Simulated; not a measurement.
# HgSe (Fm-3m): a series of runs

One crystal, HgSe, is run at these levels: BLYP+D3(BJ), BLYP+D4; tasks: relaxation of cell and atoms.

All numbers are computed with an electronic-structure code; they aren't measurements. Logs are shortened: lines on timing, memory, paths and dates and some standing lists are left out, and cuts for length are marked.

## (1) The crystal as given

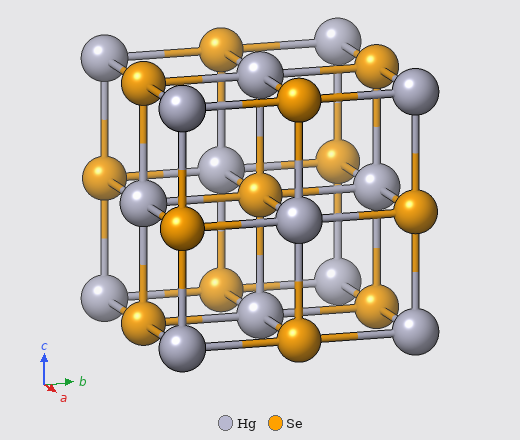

The structure, seen slightly off an axis (mercury light grey, selenium orange).

Measurements of this composition are mostly on another form, of space group No. 216.

## (2) Relaxation of cell and atoms, BLYP+D3(BJ)

Contents of input.yaml:

```yaml
crystal:
  lattice:
    - [0.0, 2.904612, 2.904612]
    - [2.904612, 0.0, 2.904612]
    - [2.904612, 2.904612, 0.0]
  atoms:
    - { symbol: Hg, position: [0.0, 0.0, 0.0] }
    - { symbol: Se, position: [0.5, 0.5, 0.5] }
hamiltonian:
  xc: blyp
  pseudopotentials: { kind: paw }
  dispersion: d3bj
kpoints:
  mp_grid: { grid: [8, 8, 8] }
scf:
  occupations: { method: fermi_dirac, width: 0.05 }
output:
  forces: true
  stress: true
  eigenvalues: true
relax:
  f_tol: 0.01
  max_steps: 40
  cell: { stress_tol: 0.05 }
```

Potentials or basis: built-in PAW.

Run with:

```bash
$ dft run input.yaml --threads 2 --pin off --max-ram 5632MiB --backend cpu --events-out ev --progress --plain --runs-dir out
```

Log:

```text
Warning: RAYON_NUM_THREADS=2 ignored (pool sized by the plan → 2); use --threads N
Engine: dft, aarch64-unknown-linux-gnu
Pseudopotentials: kind: paw
Pseudopotential: Hg, paw, valence charge 20, recommended cutoff 420 eV (normal), Hg.paw
Pseudopotential: Se, paw, valence charge 16, recommended cutoff 420 eV (normal), Se.paw
Functional definition: BLYP
  parameter beta = 0.0042
  parameter a = 0.04918
  parameter b = 0.132
  parameter c = 0.2533
  parameter d = 0.349
  exchange = b88_x(beta = beta)
  correlation = lyp_c(a = a, b = b, c = c, d = d)
Crystal: 2 atoms, lattice volume = 49.011 Å³
Basis set: ecut = 420 eV, 941 PW (Γ), exchange–correlation on 60×60×60 points (8 copies of the dense FFT grid, shifted against one another)
Bands: 22, of which v1, the nominal top of the filled ones, is band 18 counted from 1 (17 counted from 0)
Symmetry: 48 space group operations
Space group: Fm-3m (ITA 225), of the structure as read, at distance tolerance 3.7e-5 Å
k-points: 29 of 512
Non-local potential: Hg, projectors of the file, l = 0: 3, l = 1: 2, l = 2: 2, l = 3: 1
Non-local potential: Se, projectors of the file, l = 0: 2, l = 1: 2, l = 2: 3, l = 3: 1
PAW form: soft (Blöchl's): semilocal exchange-correlation on the pseudo side does not see the compensation charge
PAW frozen core: Hg, regenerated for the run's functional, and the local potential with it (the file was generated under x = pbe(κ = 0.804, μ = 0.2195149727645171), c = pbe(β = 0.06672455060314922))
PAW frozen core: Se, regenerated for the run's functional, and the local potential with it (the file was generated under x = pbe(κ = 0.804, μ = 0.2195149727645171), c = pbe(β = 0.06672455060314922))
PAW one-centre angular grid: Hg, 590 points (default); XC on 64 Gauss nodes
PAW one-centre angular grid: Se, 590 points (default); XC on 64 Gauss nodes
Initial density: superposition of atomic densities (neutral atoms: chi_scale 0, normalization atom), corrected by the library's trained network
Initial wavefunctions: pseudopotential atomic-orbital guess
Functional: x = b88, c = lyp
[... 39 lines left out ...]
relax step   4: F+E_penalty+E_count = -19322.83361122 eV  Δ(F+E_penalty+E_count) = -2.483e-5 eV  max|allowed force component| = 3.205e-31 eV/Å  Δτ_max = 0.0000 Å  P = -0.003 GPa  Ω = 47.583 Å³  energy of the carried Pulay correction = +3.786e-4 eV  (4 SCF iters, dr2 threshold 1.18e-8 eV, accepted)
Initial wavefunctions: pseudopotential atomic-orbital guess (no wavefunctions were taken with the density)
iter 1 solved again at ethr=4.15e-8 eV; its pass at ethr=3.10e-3 eV (dr2=1.49e-5 eV) is discarded
SCF iter   1: F=—  HF=-19322.833227 eV  |F-HF|=—  |Δ(HF+E_count)|=         —  Δρ=6.36e-5  dr2=3.31e-7  ethr=4.15e-8  ⟨swp⟩=3.0  Hψ=4324  notcnv=0
SCF iter   2: F=—  HF=-19322.833225 eV  |F-HF|=—  |Δ(HF+E_count)|=   1.84e-6  Δρ=1.77e-5  dr2=1.03e-7  ethr=9.21e-10  ⟨swp⟩=2.0  Hψ=1163  notcnv=0
SCF iter   3: F=—  HF=-19322.833225 eV  |F-HF|=—  |Δ(HF+E_count)|=   8.46e-8  Δρ=3.40e-6  dr2=3.34e-9  ethr=2.86e-10  ⟨swp⟩=2.0  Hψ=1163  notcnv=0
SCF iter   4: F=—  HF=-19322.833225 eV  |F-HF|=—  |Δ(HF+E_count)|=   2.12e-9  Δρ=7.34e-7  dr2=1.49e-10  ethr=9.29e-12  ⟨swp⟩=2.0  Hψ=1048  notcnv=0
SCF iter   5: F=-19322.833225 eV  HF=-19322.833225 eV  |F-HF|=1.09e-11  |Δ(HF+E_count)|=  1.09e-11  Δρ=1.58e-7  dr2=1.15e-11  ethr=1.00e-12  ⟨swp⟩=5.1  Hψ=2719  notcnv=0
SCF 5 converged in 5 iterations: F = -19322.833225 eV  dr2 = 1.15e-11
relax step   5: F+E_penalty+E_count = -19322.83322492 eV  Δ(F+E_penalty+E_count) = +3.863e-4 eV  max|allowed force component| = 1.167e-30 eV/Å  Δτ_max = 0.0000 Å  P = -0.001 GPa  Ω = 47.583 Å³  stress off target by 7.33e-4 GPa  SCF on the basis re-selected at this cell (its energy is not comparable with the rows above)  (5 SCF iters)
basis re-selected at this cell: Δ(F+E_penalty+E_count) = +3.863e-4 eV, ΔP = +0.002 GPa vs the last step (what re-selecting the basis moved, of the pressure what is left beyond the Pulay correction that the steps carried, after the strain that the cell walked since its last selection, with what the two solves' SCF thresholds leave and, on support functions, any second-order correction that the steps lacked; it is no measure of the basis error at this ecutwfc). This SCF's stress stands 7.33e-4 GPa from its target on what of the cell is left free (relax.cell.stress_tol is 5.00e-2 GPa) and its largest allowed force component is 1.17e-30 eV/Å (relax.f_tol is 1.00e-2 eV/Å): within both
SCF converged after 5 iterations
Free energy (F): -19322.833225 eV
Harris-Foulkes:  -19322.833225 eV  (|F-HF|=1.09e-11)
Internal energy: -19322.822165 eV  (E = F + TS)
E sigma→0 (E₀):  -19322.827695 eV
Entropy (-TS):   -0.011060 eV (-5.530 meV/atom)
Fermi energy:    11.732613 eV
--- Per-component energies (eV) ---
  E_band       = -764.341182
  E_kinetic    = 723.234065
  E_local      = -4932.476816  (includes V_loc(G=0)·N_el)
  E_nonlocal   = -528.428743
  E_hartree    = 2273.147546
  E_xc         = -320.598378
  E_vxc        = -354.074549  (∫ρ·V_xc dr)
  E_paw        = -11898.759004  (= ΣΔE_a)
  E_vpaw       = -218.890576  (= ΣTr[D̂ρ^β])
  E_aug_tail   = 0.000319  (compensation charges beyond the density's cutoff)
  E_ewald      = -4637.499213
  E_disp       = -1.853505  (pairwise vdW)
  E_core_change = 0.411565  (= ΣΔE_core)
  E_smearing   = -0.011060  (= −TS)
  E_closure    = -0.000000  (closes the sum)
  Σ components = -19322.833225   (vs F -19322.833225, Δ=0.00e0)
--- Forces (eV/Å), atoms counted from 1 ---
  atom   1  Hg    -0.00000000     0.00000000     0.00000000
  atom   2  Se    -0.00000000     0.00000000    -0.00000000
  max |Σ_I F_I| component: 2.63e-30 eV/Å
--- Stress (GPa, compression-positive) ---
       -0.000733      -0.000000       0.000000
       -0.000000      -0.000733       0.000000
        0.000000       0.000000      -0.000733
  P = ⅓ Tr σ = -0.0007 GPa (-0.007 kbar)
--- Band table (eV; the first three rows and the last of 29) ---
  k-point 0: bands = ["-102.7840", "-51.1762", "-51.1762", "-51.1762", "-35.6914", "-35.6914", "-35.6892", "-35.6892", "-35.6892", "-1.8098", "5.2293", "5.2293", "5.2482", "5.2482", "5.2482", "10.2699", "10.6258", "10.6258", "10.6258", "21.1285", "21.1285", "21.1285"]
  k-point 1: bands = ["-102.7840", "-51.1763", "-51.1762", "-51.1762", "-35.6914", "-35.6914", "-35.6892", "-35.6892", "-35.6892", "-1.6925", "5.1524", "5.1524", "5.2193", "5.2819", "5.2819", "8.7805", "10.7909", "10.7909", "12.1640", "19.2027", "20.0192", "20.0192"]
  k-point 2: bands = ["-102.7840", "-51.1767", "-51.1762", "-51.1762", "-35.6914", "-35.6914", "-35.6892", "-35.6891", "-35.6891", "-1.3806", "4.9750", "4.9750", "5.0824", "5.3698", "5.3698", "7.4405", "11.2008", "11.2008", "13.6306", "17.4029", "18.4816", "18.4816"]
  k-point 28: bands = ["-102.7840", "-51.1768", "-51.1768", "-51.1766", "-35.6914", "-35.6913", "-35.6891", "-35.6891", "-35.6889", "-0.8573", "4.9175", "5.2171", "5.2171", "5.5900", "5.9029", "7.7629", "8.4545", "8.4545", "13.6583", "17.4202", "19.2151", "19.2151"]
--- Relaxed structure (4 steps of the walk, 4 accepted, 1 SCFs on fresh bases) ---
  F+E_penalty+E_count = -19322.83322492 eV   max|allowed force component| = 1.167e-30 eV/Å   (the final SCF, on the basis selected at the relaxed cell)
  cell:  # Å, volume = 47.5831 Å³
    - [-4.394758378372447e-34, 2.876124791392048, 2.876124791392048]
    - [2.876124791392048, 3.3119918213821335e-34, 2.876124791392048]
    - [2.876124791392048, 2.876124791392048, 4.649526980017226e-34]
  atoms:
    - { symbol: Hg, position: [1.0360301266004192e-36, -6.9068675107133e-37, -1.2432361519271513e-35] }
    - { symbol: Se, position: [0.5, 0.5, 0.5] }
```

Run time: 5.8 s. Hardware: 2 threads of Arm Neoverse V1, shared host; peak memory 0.34 GiB.

Results:

```
Free energy                            : -19322.8332 eV
Relaxed volume                         : 23.79 Å³/atom
Relaxed cell                           : a = 4.067 Å, b = 4.067 Å, c = 4.067 Å, α = 60.00°, β = 60.00°, γ = 60.00°
Space group after relaxing (to 0.05 Å) : Fm-3m (No. 225)
Energy gained by relaxing              : 4.0 meV/atom
Ionic steps                            : 5
Pressure after relaxing                : 0.0 GPa
Band gap on the k mesh                 : none (metal or under the smearing width)
```

Step by step:
```tsv
step	energy change (eV)	largest force (eV/Å)	volume (Å³)
1	0.0000	0.0000	49.01
2	-0.0057	0.0000	46.77
3	-0.0083	0.0000	47.63
4	-0.0083	0.0000	47.58
5	-0.0080	0.0000	47.58
```

Final structure:
```xyz
2
Lattice="0.0000 2.8761 2.8761 2.8761 0.0000 2.8761 2.8761 2.8761 0.0000" Properties=species:S:1:pos:R:3 pbc="T T T"
Hg    0.0000    0.0000    0.0000
Se    2.8761    2.8761    2.8761
```

Levels at points of the mesh, in eV from the Fermi level:
| k point | band 16 | band 17 | band 18 | band 19 | band 20 | band 21 |
| --- | --- | --- | --- | --- | --- | --- |
| (0.00, 0.00, 0.00) | -1.46 | -1.11 | -1.11 | -1.11 | 9.40 | 9.40 |
| (0.00, 0.00, -0.50) | -5.23 | 0.12 | 0.12 | 2.94 | 4.31 | 5.14 |
| (0.00, -0.50, -0.50) | -4.31 | -2.43 | -2.43 | -2.28 | 6.43 | 9.36 |

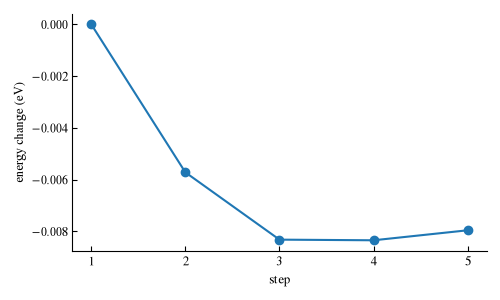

Energy along the run.

Caveat: the plane-wave basis is chosen anew once the cell has moved, so the energies of steps on either side of that aren't comparable; pairwise dispersion overbinds metals, which lowers pressure and volume; the PAW data sets come from PBE, with cores solved anew for the run's functional, which leaves a small shift of forces and pressure. The run has no spin-orbit coupling, so splittings on Hg are missing.

## (3) Relaxation of cell and atoms, BLYP+D4

input.yaml: that of step 2 with these lines changed.

```diff
@@ -11,3 +11,3 @@
   pseudopotentials: { kind: paw }
-  dispersion: d3bj
+  dispersion: d4
 kpoints:
```

Potentials or basis: built-in PAW.

Run with:

```bash
$ dft run input.yaml --threads 2 --pin off --max-ram 5632MiB --backend cpu --events-out ev --progress --plain --runs-dir out
```

It took 4.8 s on 2 threads of Arm Neoverse V1, shared host; peak memory 0.34 GiB.

The run converged. Its results:

| Item | Value |
| --- | --- |
| Free energy | -19322.5829 eV |
| Relaxed volume | 24.20 Å³/atom |
| Relaxed cell | a = 4.091 Å, b = 4.091 Å, c = 4.091 Å, α = 60.00°, β = 60.00°, γ = 60.00° |
| Space group after relaxing (to 0.05 Å) | Fm-3m (No. 225) |
| Energy gained by relaxing | 0.7 meV/atom |
| Ionic steps | 4 |
| Pressure after relaxing | 0.0 GPa |
| Band gap on the k mesh | none (metal or under the smearing width) |

Step by step:
| step | energy change (eV) | largest force (eV/Å) | volume (Å³) |
| --- | --- | --- | --- |
| 1 | 0.0000 | 0.0000 | 49.01 |
| 2 | -0.0012 | 0.0000 | 48.05 |
| 3 | -0.0016 | 0.0000 | 48.40 |
| 4 | -0.0014 | 0.0000 | 48.40 |

Final structure:
```cif
data_structure
_symmetry_space_group_name_H-M 'P 1'
_symmetry_Int_Tables_number 1
_cell_length_a 4.0907
_cell_length_b 4.0907
_cell_length_c 4.0907
_cell_angle_alpha 60.000
_cell_angle_beta 60.000
_cell_angle_gamma 60.000
_cell_volume 48.40
loop_
_atom_site_label
_atom_site_type_symbol
_atom_site_fract_x
_atom_site_fract_y
_atom_site_fract_z
_atom_site_occupancy
Hg1 Hg 0.00000 0.00000 0.00000 1
Se1 Se 0.50000 0.50000 0.50000 1
```

Levels at points of the mesh, in eV from the Fermi level:
| k point | band 16 | band 17 | band 18 | band 19 | band 20 | band 21 |
| --- | --- | --- | --- | --- | --- | --- |
| (0.00, 0.00, 0.00) | -1.50 | -1.06 | -1.06 | -1.06 | 9.38 | 9.38 |
| (0.00, 0.00, -0.50) | -5.16 | 0.11 | 0.11 | 2.97 | 4.21 | 5.16 |
| (0.00, -0.50, -0.50) | -4.18 | -2.35 | -2.35 | -2.26 | 6.45 | 9.26 |

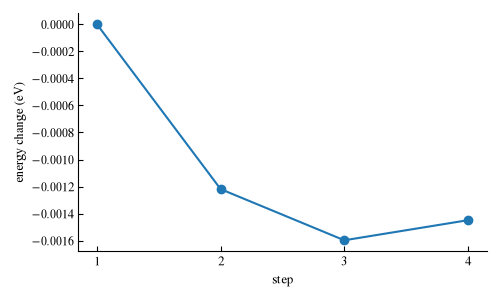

Energy along the run.

Caveat: the plane-wave basis is chosen anew once the cell has moved, so the energies of steps on either side of that aren't comparable; pairwise dispersion overbinds metals, which lowers pressure and volume; the PAW data sets come from PBE, with cores solved anew for the run's functional, which leaves a small shift of forces and pressure. The run has no spin-orbit coupling, so splittings on Hg are missing.
